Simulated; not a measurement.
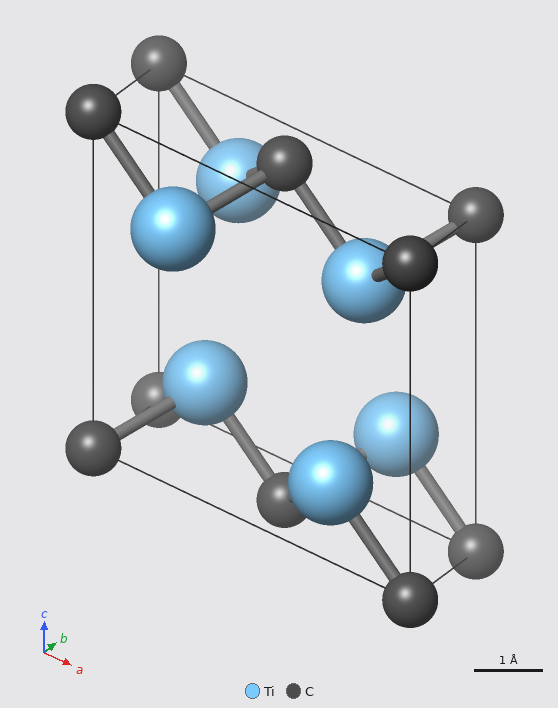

An orthographic ball-and-stick view of the structure, slightly off an axis. Thin lines show the conventional unit cell, with boundary atoms drawn in all their periodic places.

The lattice constants are a = 5.35 Å, b = 3.07 Å, c = 5.18 Å, α = 90.00°, β = 111.12°, γ = 90.00°.

Treated as bonds: C–Ti up to 2.65 Å, Ti–Ti up to 2.94 Å (cut-off distances).

> What is the formula unit?

Ti₂C. The cell holds 4 Ti, 2 C, counting shared atoms by their share.

> Lattice type?

Base-centred monoclinic.

> Which of the 230 space groups is it?

C2/m (No. 12), with Ti on 4i and C on 2a.

Source of the structure: a structure listed in the Materials Project. This is the structure after a relaxation with the program, DFT r2SCAN, scalar-relativistic, plane waves, PAW.

Cost: the r2SCAN cell relaxation behind this (3 atoms in its input) took 2.9 min (wall time) on one thread of virtual AMD Turin (Zen 5), with a peak memory of 0.57 GiB. The host was shared with other jobs. The program was a development build.
